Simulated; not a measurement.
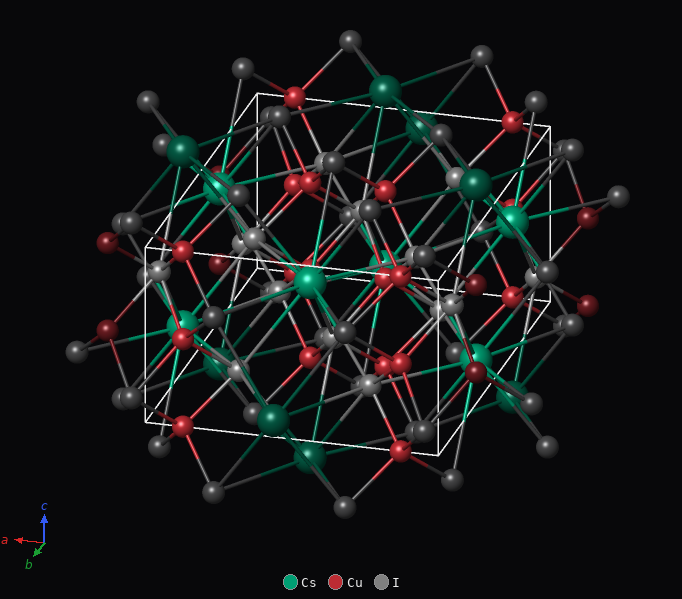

The figure gives a ball-and-stick picture of the atoms, viewed from a general direction. The wireframe shows the conventional unit cell. Every bond is drawn to its end, so some atoms lie outside the box, in fainter colours.

It has the composition CsCu2I3. The atoms follow space group Cmcm (No. 63); the Bravais lattice is base-centred orthorhombic. The cell comprises 4 formula units: 4 Cs, 8 Cu, 12 I. Cs is linked to ten I. I takes two kinds of site: 4c with four Cu and two Cs; 8g with four Cs and two Cu. Some metal-metal contacts may not be counted. With all bonds counted the structure is a three-dimensional framework. Leaving out the bonds to Cs, what remains is Cu2I3 chains along [001].

Origin of the cell: a structure as deposited in the Crystallography Open Database. Earlier steps of the study may have refined or changed the cell and positions. The program was used for an electronic-structure calculation on it.

Timing: the PBE0 single point behind this (12 atoms in its input) needed 2.8 min (wall time) on 4 threads of Intel Xeon 6975P-C (Granite Rapids), with a peak memory of 5.7 GiB. The host was shared, so the time is rough. The program was a development build.
